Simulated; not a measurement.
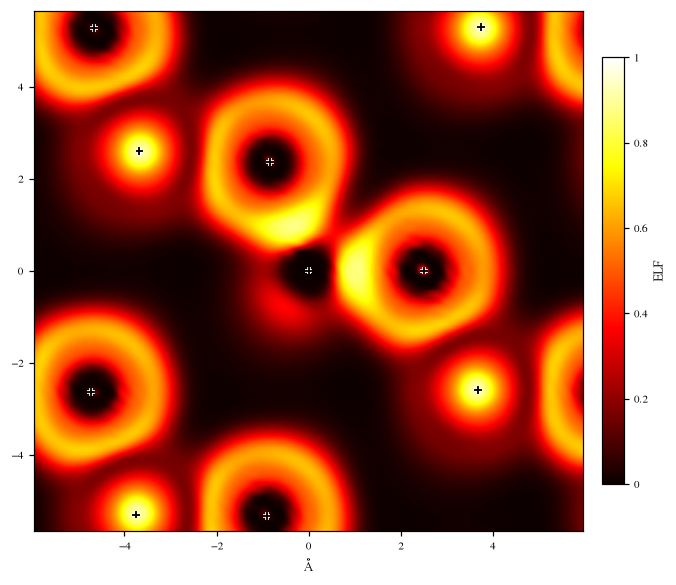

The ELF on a plane through atoms (crosses mark nuclei in the plane).

The calculation used DFT PBEsol, scalar-relativistic, plane waves, PAW.

Candidates:
A. BeCd₁₅Te₁₆ (cell with a defect), a = 11.24 Å, b = 11.24 Å, c = 11.24 Å, α = 109.47°, β = 109.47°, γ = 109.47°. 
B. BaZn₁₅Se₁₆ (cell with a defect), a = 9.76 Å, b = 9.76 Å, c = 9.76 Å, α = 109.47°, β = 109.47°, γ = 109.47°. 
C. CaZn₁₅Se₁₆ (cell with a defect), a = 9.76 Å, b = 9.76 Å, c = 9.76 Å, α = 109.47°, β = 109.47°, γ = 109.47°. 

Which system is this?

Candidate A: BeCd₁₅Te₁₆ on the (001) plane of the calculation cell, which holds Be, Cd and Te. Be–Te (2.50 Å): the ELF peaks at about 0.90 between the atoms, as expected for a covalent bond. Cd–Te (2.85 Å): the ELF peaks at about 0.70 in the valence shell of Te, 1.2 Å from its nucleus, and drops to about 0.15 between the two atoms.

Time and hardware: 3 timed runs behind this (PBEsol relaxation; inputs of 32 atoms) took 52 s to 1.7 min of wall time each, on 8 threads of Arm Neoverse V1 or Arm Neoverse V2. The hosts were shared with other jobs. The program was a development build.
